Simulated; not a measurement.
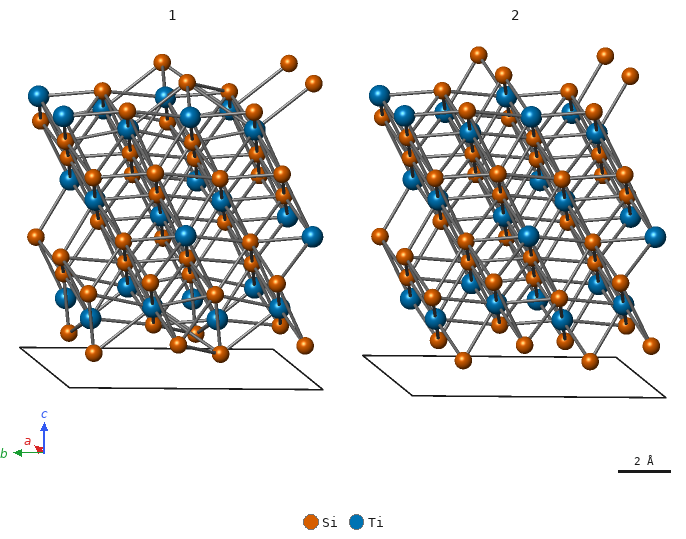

Two geometries of a slab of composition TiSi₂ (cut from the Fddd phase), drawn at one scale. One is the start of a relaxation, the other its converged end. The picture is a ball-and-stick view of the 2 × 2 repeat of the cell, outlined in the plane, without the vacuum (origin shifted), seen from a free direction.

The calculation used an electronic-structure code, DFT r2SCAN, scalar-relativistic, plane waves, PAW. (plane-wave cutoff 500 eV; k-point mesh 8 × 7 × 1; occupations gaussian; smearing width 0.1 eV; no spin polarisation; dipole correction; atoms relaxed in a fixed cell; force threshold 0.02 eV/Å; at most 60 steps)

Which one is relaxed?

Structure 1 is the relaxed one. Case: (1 1 1) slab, atoms relaxed. The slab is the (1 1 1) face of TiSi2. The energy falls by 2.119 eV per cell of the calculation in 9 geometry steps. The largest force component goes from 1.4 to 0.012 eV/Å. The largest moves relative to the structure's centre, 1.08 Å, are those of Si atoms. Largest moves by element: Si 1.08 Å, Ti 0.14 Å. The cell doesn't change. Among the contacts that change: Si–Ti 4.232 → 3.195 Å, Si–Si 3.193 → 2.397 Å, Si–Si 2.789 → 2.351 Å, Si–Ti 2.545 → 2.883 Å. New near contacts form, among them: Si–Ti (4.23 → 3.20 Å). Among the angles between lasting bonds that change: Ti–Si–Ti 119.3° → 133.5°, Ti–Si–Ti 119.3° → 126.2°, Ti–Si–Ti 73.6° → 70.0°.

Time and hardware: the r2SCAN relaxation behind this (18 atoms in its input) took 26 min of wall time on 2 threads of Intel Xeon Platinum 8259CL (Skylake/Cascade Lake), with a peak memory of 2.9 GiB. Launch command: `dft run input.yaml --threads 2 --pin off --max-ram 5120MiB --backend cpu --events-out ev --progress --plain --runs-dir out`. The host was shared, and the program was a development build.
